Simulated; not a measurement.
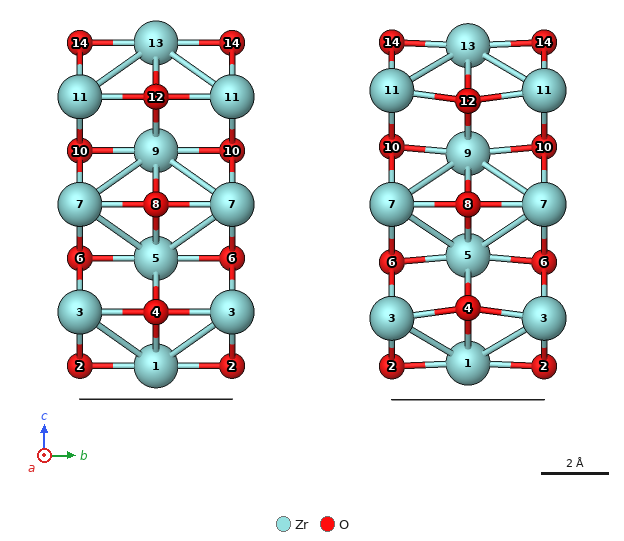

Two geometries of a slab of composition ZrO (cut from the Fm-3m phase), drawn at one scale. One is the start of a relaxation, the other its converged end. Style: ball-and-stick. Shown: the 2 × 1 repeat of the cell, outlined in the plane, without the vacuum, along the a axis.

Level of theory: DFT r2SCAN, scalar-relativistic, plane waves, PAW. (plane-wave cutoff 500 eV; k-point mesh 11 × 8 × 1; occupations gaussian; smearing width 0.1 eV; no spin polarisation; dipole correction; atoms relaxed in a fixed cell; force threshold 0.02 eV/Å; at most 60 steps)

**Which of the two is the end point?**

The right one is the relaxed one. Case: (1 1 0) slab, atoms relaxed. The slab is the (1 1 0) face of ZrO. The largest moves relative to the layer's centre, 0.19 Å, are those of Zr3 and Zr11. Zr11 goes along the normal (+c). By element the largest moves are Zr 0.19 Å, O 0.12 Å. The cell doesn't change. Among the contacts that change: Zr3–Zr7 3.235 → 3.423 Å, Zr5–Zr9 3.235 → 3.068 Å, Zr3–Zr5 3.235 → 3.378 Å, Zr11–Zr13 3.235 → 3.108 Å. Bond angles that change, for instance: Zr3–O4–Zr3 180.0° → 164.6°, Zr9–O10–Zr9 180.0° → 169.8°, Zr3–O2–Zr3 90.0° → 96.5°. Over 5 geometry steps the energy falls by 0.239 eV per cell of the calculation. The largest force component goes from 1.1 to 0.005 eV/Å. The run took roughly 22 core-minutes on a shared host.
